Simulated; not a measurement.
# YB₂: what the fields show

Input file:

```
crystal:
  lattice:
    - [3.3041995067, 0.0, 0.0]
    - [-1.6520997534, 2.861520712, 0.0]
    - [0.0, 0.0, 3.8465]
  atoms:
    - { symbol: "Y", position: [0.0, 0.0, 0.0] }
    - { symbol: B, position: [0.3333333333, 0.6666666667, 0.5] }
    - { symbol: B, position: [0.6666666667, 0.3333333333, 0.5] }
basis:
  ecutwfc: 420
kpoints:
  mp_grid: { grid: [15, 15, 12] }
hamiltonian:
  xc: pbe
scf:
  occupations: { method: gaussian, width: 0.1 }
output:
  forces: true
  stress: true
  eigenvalues: true
  write_density: true
  write_potential: true
  elf: true
  volumetric_format: npy
relax:
  adjacent_minimum: "off"
  f_tol: 0.005
  max_steps: 80
  cell: { stress_tol: 0.05 }
```

Command:

```sh
dft run input.yaml --threads 1 --pin off --max-ram 3072MiB --backend cpu --events-out ev --progress --plain --runs-dir out
```

Below, planes, directions and counts refer to the conventional cell (a = 3.29 Å, b = 3.29 Å, c = 3.86 Å, α = 90.00°, β = 90.00°, γ = 120.00°).

The fields are those of the relaxed geometry.

Space group P6/mmm; computed without spin polarisation.

Method: DFT PBE, scalar-relativistic, plane waves, PAW.

Core electrons are frozen (PAW), and the valence fields are smoothed inside the atomic spheres.

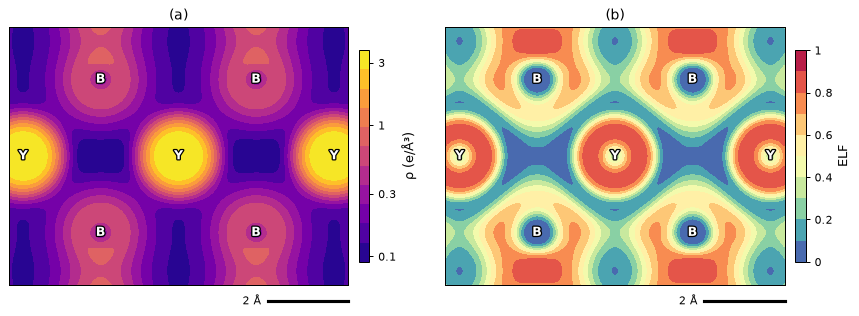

Figure 1. (a) valence charge density (pseudo); (b) electron localisation function on the (110) plane of the conventional cell.

**What do the fields say about this system?**

- The section cuts through Y and B sites.
- Y–B (2.71 Å): ρ is about 0.22 e/Å³ halfway; the ELF peaks at about 0.65 in the valence shell of B, 0.8 Å from its nucleus, and is about 0.15 at the midpoint.
- Between the atoms the lowest density in this plane is 0.09 e/Å³.
- The features right at Y lie inside the PAW spheres, where the map follows smoothed inner orbitals and isn't to be read closely.

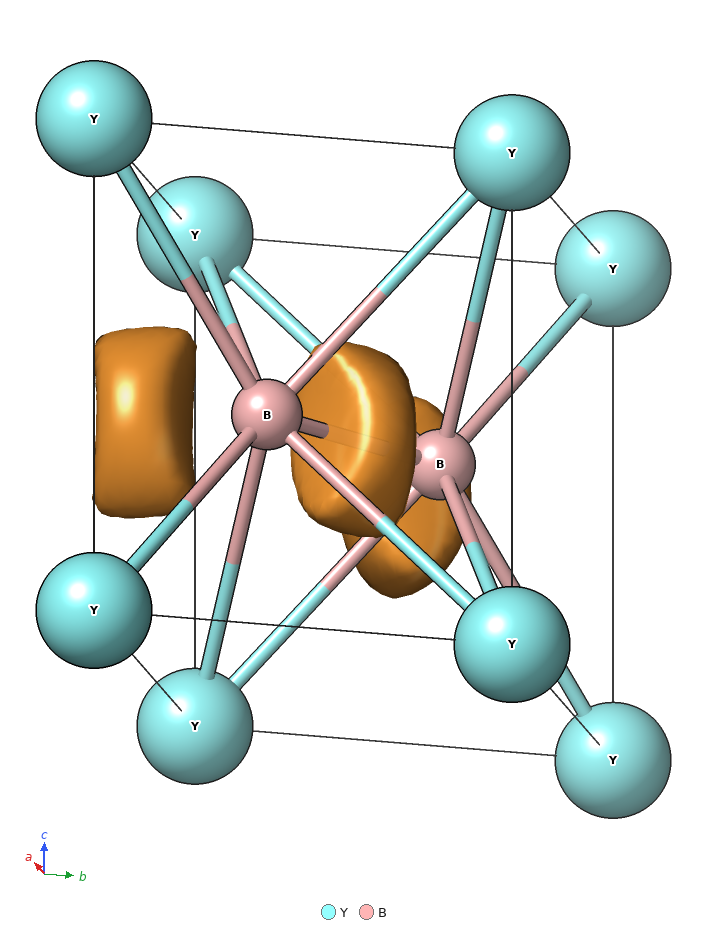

Figure 2. Isosurface of the electron localisation function at 0.75 (orange), seen at an oblique angle. Core shells and regions of very low density are left out. Sticks mark near contacts.

**Describe the localisation domains.**

At this value the surface marks out three regions between bonded B–B atoms, counted in one cell of 3 atoms. Regions shared between cells count once. Along the contacts the grid gives the following. B–B (1.90 Å): the ELF peaks at about 0.90 between the atoms.

**Does the calculation give a band gap?**

It has no gap at the Fermi level at this level of theory.
